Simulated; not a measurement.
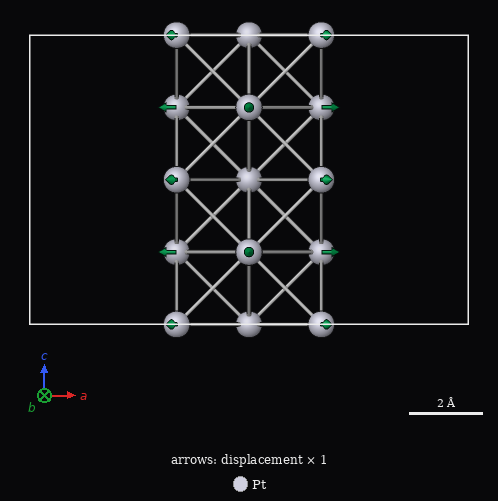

This is a relaxation of a wire of composition Pt. The starting structure is drawn; green arrows show the displacements (the part carried along by the change of the cell is left out), at their true length.

The picture is a ball-and-stick view of the 2 repeat of the cell, with the vacuum cut short, seen along the b axis.

Case: wire along [0 0 1], 9 atoms a period.

Level of theory: DFT PBE, scalar-relativistic, plane waves, PAW. Settings: plane-wave cutoff 420 eV; k-point mesh 1 × 1 × 14; occupations gaussian; smearing width 0.05 eV; no spin polarisation; cell relaxed at fixed a, b, alpha, beta, gamma; force threshold 0.02 eV/Å; at most 45 steps.

Describe the change and its energy.

Answer. The energy falls by 4.288 eV per cell of the calculation in 12 accepted moves (14 points after the start). The largest force component goes from 1.2 to 0.01 eV/Å. The line search rejected the trial step at point 10 of the run, counted from 0. At 1 point the geometry stayed and the basis and grid were re-selected for the new cell (energy shift of 14.0 meV per cell of the calculation at most each time). The largest moves, 0.53 Å, are those of Pt atoms. Along the periodic axis the drawn cell goes c 7.940 → 5.293 Å (−33.3 %). Among the contacts that change: Pt–Pt 3.970 → 2.646 Å, Pt–Pt 2.807 → 3.554 Å, Pt–Pt 2.807 → 3.251 Å, Pt–Pt 2.807 → 2.661 Å. New near contacts form, among them: Pt–Pt (3.97 → 2.65 Å). Bond angles that change, for instance: Pt–Pt–Pt 90.0° → 55.5°, Pt–Pt–Pt 90.0° → 59.6°, Pt–Pt–Pt 90.0° → 119.5°. The run took 4.2 min on 4 threads of AMD EPYC 7R43 64-Core Processor (Zen 3), with other jobs on the host, peak memory 1.7 GiB.

Limits of the set-up: the k-point mesh may be coarse for a cell with partly filled bands.
